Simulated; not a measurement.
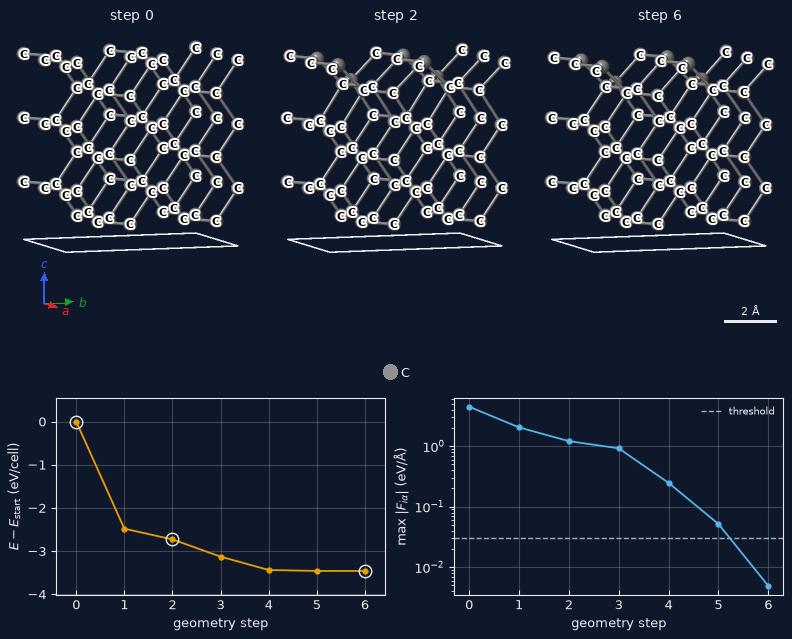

Frames of a constrained relaxation of a slab of composition C (cut from the Fd-3m phase), marked on the history of the run. A ball-and-stick model of the cell of the calculation, outlined in the plane, without the vacuum (origin shifted), seen slightly off an axis.

Case: clean slab, lower planes held. The slab is the (1 1 0) face of C. 24 atoms are held fixed.

Theory: DFT PBE+D3(BJ), scalar-relativistic, plane waves, PAW.

Input
```yaml
crystal:
  lattice:
    - [5.0301999808, 0.0, 0.0]
    - [0.0, 7.1137770343, 0.0]
    - [0.0, 0.0, 22.287749976]
  atoms:
    - { symbol: C, position: [0.25, 0.5, 0.3589415714] }
    - { symbol: C, position: [0.25, 0.0, 0.3589415714] }
    - { symbol: C, position: [0.75, 0.5, 0.3589415714] }
    - { symbol: C, position: [0.75, 0.0, 0.3589415714] }
    - { symbol: C, position: [0.5, 0.625, 0.3589415714] }
    - { symbol: C, position: [0.5, 0.125, 0.3589415714] }
    - { symbol: C, position: [0.0, 0.625, 0.3589415714] }
    - { symbol: C, position: [0.0, 0.125, 0.3589415714] }
    - { symbol: C, position: [0.5, 0.75, 0.4153649429] }
    - { symbol: C, position: [0.5, 0.25, 0.4153649429] }
    - { symbol: C, position: [0.0, 0.75, 0.4153649429] }
    - { symbol: C, position: [0.0, 0.25, 0.4153649429] }
    - { symbol: C, position: [0.75, 0.875, 0.4153649429] }
    - { symbol: C, position: [0.75, 0.375, 0.4153649429] }
    - { symbol: C, position: [0.25, 0.875, 0.4153649429] }
    - { symbol: C, position: [0.25, 0.375, 0.4153649429] }
    - { symbol: C, position: [0.75, 0.0, 0.4717883143] }
    - { symbol: C, position: [0.75, 0.5, 0.4717883143] }
    - { symbol: C, position: [0.25, 0.0, 0.4717883143] }
    - { symbol: C, position: [0.25, 0.5, 0.4717883143] }
    - { symbol: C, position: [0.0, 0.125, 0.4717883143] }
    - { symbol: C, position: [0.0, 0.625, 0.4717883143] }
    - { symbol: C, position: [0.5, 0.125, 0.4717883143] }
    - { symbol: C, position: [0.5, 0.625, 0.4717883143] }
    - { symbol: C, position: [0.0, 0.25, 0.5282116857] }
    - { symbol: C, position: [0.0, 0.75, 0.5282116857] }
    - { symbol: C, position: [0.5, 0.25, 0.5282116857] }
    - { symbol: C, position: [0.5, 0.75, 0.5282116857] }
    - { symbol: C, position: [0.25, 0.375, 0.5282116857] }
    - { symbol: C, position: [0.25, 0.875, 0.5282116857] }
    - { symbol: C, position: [0.75, 0.375, 0.5282116857] }
    - { symbol: C, position: [0.75, 0.875, 0.5282116857] }
    - { symbol: C, position: [0.25, 0.5, 0.5846350571] }
    - { symbol: C, position: [0.25, 0.0, 0.5846350571] }
    - { symbol: C, position: [0.75, 0.5, 0.5846350571] }
    - { symbol: C, position: [0.75, 0.0, 0.5846350571] }
    - { symbol: C, position: [0.5, 0.625, 0.5846350571] }
    - { symbol: C, position: [0.5, 0.125, 0.5846350571] }
    - { symbol: C, position: [0.0, 0.625, 0.5846350571] }
    - { symbol: C, position: [0.0, 0.125, 0.5846350571] }
    - { symbol: C, position: [0.5, 0.75, 0.6410584286] }
    - { symbol: C, position: [0.5, 0.25, 0.6410584286] }
    - { symbol: C, position: [0.0, 0.75, 0.6410584286] }
    - { symbol: C, position: [0.0, 0.25, 0.6410584286] }
    - { symbol: C, position: [0.75, 0.875, 0.6410584286] }
    - { symbol: C, position: [0.75, 0.375, 0.6410584286] }
    - { symbol: C, position: [0.25, 0.875, 0.6410584286] }
    - { symbol: C, position: [0.25, 0.375, 0.6410584286] }
basis:
  ecutwfc: 420
kpoints:
  mp_grid: { grid: [3, 2, 1] }
hamiltonian:
  xc: pbe
  dispersion: d3bj
scf:
  occupations: { method: gaussian, width: 0.05 }
output:
  forces: true
  eigenvalues: true
  write_density: true
  write_potential: true
  elf: true
  volumetric_format: npy
relax:
  adjacent_minimum: "off"
  f_tol: 0.03
  max_steps: 70
  constraints:
    - { sites: [0, 1, 2, 3, 4, 5, 6, 7, 8, 9, 10, 11, 12, 13, 14, 15, 16, 17, 18, 19, 20, 21, 22, 23] }
efield:
  axis: 3
  dipole_correction: true
  ramp_width: 0.04
```

Command:
```bash
dft run input.yaml --threads 4 --pin off --max-ram 12288MiB --backend cpu --events-out ev --progress --plain --runs-dir out
```

**Describe the path.**

The largest moves, 0.19 Å, are those of 8 atoms (C41, C42, C43, C44 and others). C44 goes at 33° to the normal (−c side). The cell stays as it was. Among the contacts that change: C41–C45 1.540 → 1.430 Å, C33–C48 1.540 → 1.479 Å, C25–C40 1.540 → 1.593 Å, C33–C37 1.540 → 1.503 Å. Bond angles that change, for instance: C45–C41–C47 109.5° → 123.2°, C31–C35–C46 109.5° → 100.5°, C37–C35–C39 109.5° → 113.6°. Over 6 geometry steps the energy falls by 3.457 eV per cell of the calculation. Largest force component left free by the constraints: 4.5 eV/Å at the start, 0.0049 eV/Å at the end. From step 0 to 2: C atoms move most (0.14 Å), energy −2.727 eV per cell of the calculation. From step 2 to 6: C atoms move most (0.10 Å), energy −0.730 eV per cell of the calculation.

Limits of the set-up: the k-point mesh may be coarse for a cell with partly filled bands.

A run of the PBE+D3(BJ) relaxation behind this (48 atoms in its input) needed 2.3 min of wall time on 4 threads of Intel Xeon at 2.7 GHz, with a peak memory of 1.9 GiB. The host was shared, so the time is rough. The program was a development build.
